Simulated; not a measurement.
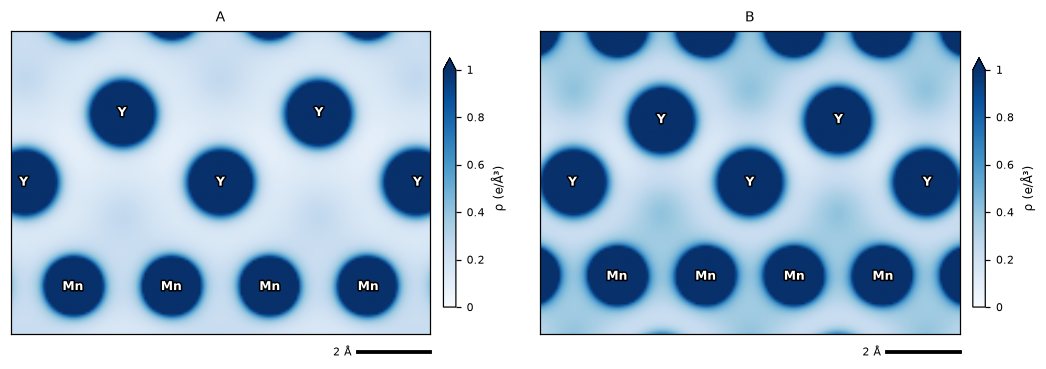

YMn2. The valence charge density (pseudo) of two cells that differ in size, on the (011̄) plane of each (indices in the axes of the calculation cell), at one length scale and on one colour scale: A has 18.7 Å³ an atom and B 13.7.

Space group Fd-3m; spin-polarised.

These are results of an electronic-structure code, DFT PBEsol, scalar-relativistic, plane waves, PAW, not measurements.

Core electrons are frozen (PAW), and the valence fields are smoothed inside the atomic spheres.

The larger cell:

```yaml
crystal:
  lattice:
    - [0.00000, 3.83000, 3.83000]
    - [3.83000, 0.00000, 3.83000]
    - [3.83000, 3.83000, 0.00000]
  atoms:
    - { symbol: Y, position: [0.50000, 0.50000, 0.50000] }
    - { symbol: Y, position: [0.75000, 0.75000, 0.75000] }
    - { symbol: Mn, position: [0.12500, 0.12500, 0.12500] }
    - { symbol: Mn, position: [0.62500, 0.12500, 0.12500] }
    - { symbol: Mn, position: [0.12500, 0.12500, 0.62500] }
    - { symbol: Mn, position: [0.12500, 0.62500, 0.12500] }
```

The smaller cell: a = 4.879 Å, b = 4.879 Å, c = 4.879 Å, α = 60.00°, β = 60.00°, γ = 60.00°.

Question: What changes from the larger cell to the smaller?

Answer: From the larger cell to the smaller, the shortest Y–Y contact goes from 3.32 to 2.99 Å, and the density at its midpoint from 0.1 to 0.15 e/Å³; Y–Mn goes from 3.18 to 2.86 Å, and the density at its midpoint from 0.15 to 0.24 e/Å³; Mn–Mn goes from 2.71 to 2.44 Å, and the density at its midpoint from 0.25 to 0.41 e/Å³; the pressure goes from −10 to 17 GPa; the largest moment (Mn) goes from 3.1 to 0.2 μB.

Of two timed runs behind this (PBEsol single point; inputs of 6 atoms), the shorter took 61 s of wall time and the longer 12 min, on one thread of Arm Neoverse V1. Launch command: `dft run input.yaml --threads 1 --pin off --max-ram 2560MiB --backend cpu --events-out ev --progress --plain --runs-dir out`. The hosts were shared, so the times are rough. The program was a development build.
